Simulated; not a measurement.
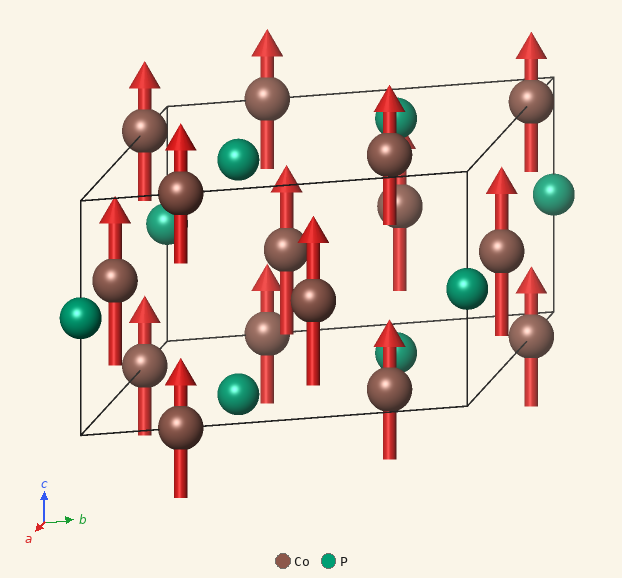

This spheres-only model is shown slightly off an axis. Atoms at the boundary of the simulation cell (the box) are drawn once for each face, edge or corner they touch. Arrows are the site magnetic moments above 0.25 μB (those induced on non-metal atoms are left out); longer means larger, and red and blue are up and down (without spin-orbit coupling the axis itself is arbitrary).

This is the state reached for Co2P. Results below were computed with an electronic-structure code, DFT PBE, scalar-relativistic, plane waves, PAW; the settings were 420 eV cutoff, the zone sampled with 9×9×12 points, Gaussian smearing of 0.1 eV, collinear spins.

Q: Describe the spin arrangement.

A: Ferromagnetic (within this cell). Site moments: 6 Co +0.3 to +0.8 μB. The net spin moment of the whole cell is 3.2 μB.

Provenance: a structure listed in the Materials Project. What is shown is the relaxed result from the program, DFT PBE, scalar-relativistic, plane waves, PAW.

Run time: the PBE cell relaxation behind this (9 atoms in its input) needed 70 s of wall time on 4 threads (processor not recorded). The command was `dft run input.yaml --threads 4 --pin off --max-ram 8192MiB --backend cpu --events-out ev --progress --plain --runs-dir out`. The program was a development build.
